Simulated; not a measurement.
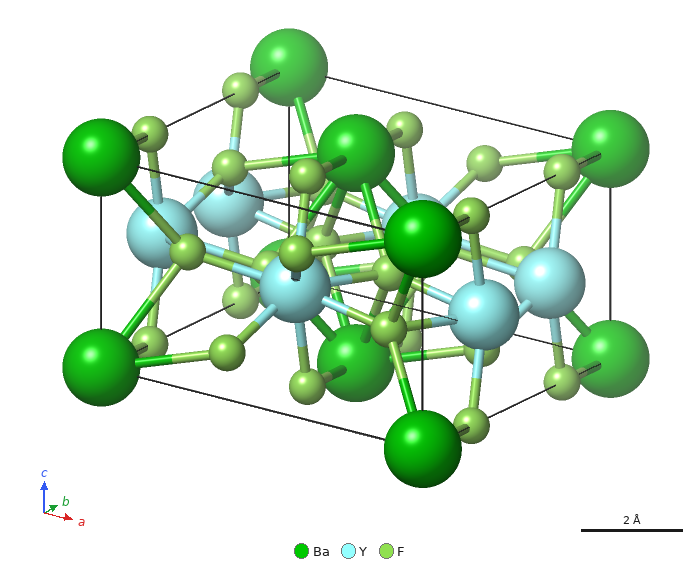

View slightly off an axis, drawn as a ball-and-stick model. Lines trace the edges of the conventional unit cell.

BaY$_{2}$F$_{8}$, space group C2/m (No. 12), a = 6.980 Å, b = 10.497 Å, c = 4.267 Å, α = 90.00°, β = 99.87°, γ = 90.00°. Its origin is a structure listed in the Materials Project. Earlier steps of the study may have refined or changed the cell and positions. The program was used for an electronic-structure calculation on it.

This one geometry was computed with an electronic-structure code (DFT, plane waves, PAW) at five levels of theory: PBE with spin-orbit coupling, HSE06, r2SCAN, PBE0 and PBE. It was relaxed beforehand with r2SCAN.

Which level gives the highest pressure at this volume, and what does that say about its equilibrium volume?

Answer. Highest: PBE with spin-orbit coupling (3.0 GPa) and PBE (3.0 GPa), which points to the largest equilibrium volume. Lowest, with the smallest volume: r2SCAN (0.0 GPa) and PBE0 (0.4 GPa). Levels within 0.5 GPa of each other can't be told apart.

How does the band gap change with the level of theory?

Answer. PBE: a gap of 7.30 eV, indirect; PBE with spin-orbit coupling: a gap of 7.30 eV, indirect; r2SCAN: a gap of 7.98 eV, indirect; HSE06: a gap of 9.50 eV, indirect; PBE0: a gap of 10.28 eV, indirect.

Collect the results in a table.

Answer.
| level | cutoff (eV) | k-mesh of the run's cell | gap (eV) | pressure (GPa) |
| --- | --- | --- | --- | --- |
| PBE with spin-orbit coupling | 420 | 4×4×6 | 7.30 | 3.0 |
| HSE06 | 420 | 4×4×4 | 9.50 | 0.5 |
| r2SCAN | 500 | 4×4×6 | 7.98 | 0.0 |
| PBE0 | 420 | 4×4×4 | 10.28 | 0.4 |
| PBE | 420 | 4×4×6 | 7.30 | 3.0 |

Gaps are taken on the k-mesh, the band path or extra points of each run.

Cost: 5 timed runs behind this (inputs of 11 atoms) took 8.6 to 64 s of wall time each (median 10 s), on one NVIDIA H100 GPU, with 2 threads of AMD EPYC 7R13 (Zen 3). Of these: PBE band structure, 9.3 s; r2SCAN single point, 10 s; PBE0 single point, 62 s; HSE06 single point, 64 s. The times give a sense of scale, and aren't a controlled comparison. The hosts were shared, so the times are rough. The program was a development build.
